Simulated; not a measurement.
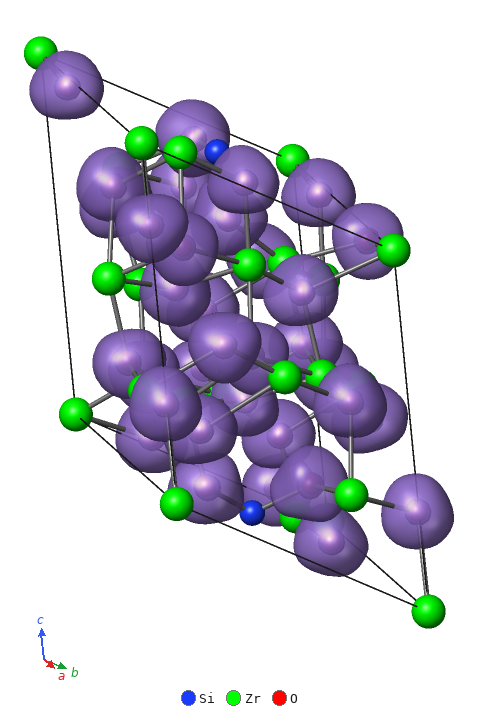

Figure 1: Zr15SiO32 (cell with a defect). Isosurface of the ELF at 0.65 (purple), seen slightly off an axis. Core shells and regions of very low density are left out. Sticks mark near contacts.

All numbers below come from DFT PBE, scalar-relativistic, plane waves, PAW.

```
CELL_PARAMETERS angstrom
7.24200 0.00000 -5.28244
0.00000 7.24200 5.28244
0.00000 -7.24200 5.28244
ATOMIC_POSITIONS crystal
Si 0.50000 0.50000 0.00000
Zr 0.50000 0.26249 0.23464
Zr 0.50000 0.73464 0.76249
Zr 0.50000 0.00000 0.50000
Zr 0.02785 0.26536 0.76536
Zr 0.00000 0.50000 0.50000
Zr 0.00000 0.00000 0.00000
Zr 0.97215 0.73751 0.23751
Zr 0.25999 0.77299 0.01237
Zr 0.25999 0.51237 0.27299
Zr 0.23938 0.98700 0.72701
Zr 0.23938 0.22701 0.48700
Zr 0.76062 0.48763 0.74762
Zr 0.74001 0.75238 0.51300
Zr 0.76062 0.24762 0.98763
Zr 0.74001 0.01300 0.25238
O 0.50000 0.81625 0.01378
O 0.50000 0.51378 0.31625
O 0.50000 0.05560 0.77196
O 0.50000 0.27196 0.55560
O 0.02492 0.52921 0.79492
O 0.97508 0.77000 0.50429
O 0.02492 0.29492 0.02921
O 0.97508 0.00429 0.27000
O 0.02481 0.79317 0.03765
O 0.02481 0.53765 0.29317
O 0.97519 0.01284 0.76836
O 0.97519 0.26836 0.51284
O 0.50000 0.51796 0.81917
O 0.50000 0.78208 0.54614
O 0.50000 0.31917 0.01796
O 0.50000 0.04614 0.28208
O 0.28365 0.72804 0.22804
O 0.26570 0.47079 0.49571
O 0.26570 0.99571 0.97079
O 0.19753 0.18375 0.68375
O 0.80247 0.48622 0.98622
O 0.73430 0.70508 0.73000
O 0.73430 0.23000 0.20508
O 0.71635 0.94440 0.44440
O 0.24448 0.73164 0.70683
O 0.30121 0.48204 0.98204
O 0.23594 0.95386 0.45386
O 0.24448 0.20683 0.23164
O 0.75552 0.46235 0.48716
O 0.69879 0.68083 0.18083
O 0.76406 0.21792 0.71792
O 0.75552 0.98716 0.96235
```

Where are the electrons localised?

The ELF exceeds this value in four regions on O in which the atom's valence shell and bonds are merged and 28 regions wrapped around O (the valence shell of each), counted in one cell of 48 atoms. Regions shared between cells count once.

Values along some short contacts:
Si–O (1.68 Å): the ELF peaks at about 0.85 between the atoms, as expected for a polar covalent bond. Zr–O (2.04 Å): the ELF peaks at about 0.85 in the valence shell of O, 0.6 Å from its nucleus, and drops to about 0.25 between the two atoms (no localised pair shows between them).

Does the calculation give a band gap?

It is gapped, with a Kohn–Sham gap of 4.1 eV on the k-point mesh (the band edges may lie off the mesh, which would make the gap smaller).

A run of the PBE relaxation behind this (48 atoms in its input) took 4.5 min on 4 threads of Arm Neoverse V1, with a peak memory of 2.1 GiB. Command: `dft run input.yaml --threads 4 --pin off --max-ram 6144MiB --backend cpu --events-out ev --progress --plain --runs-dir out`. The host was shared, and the program was a development build.
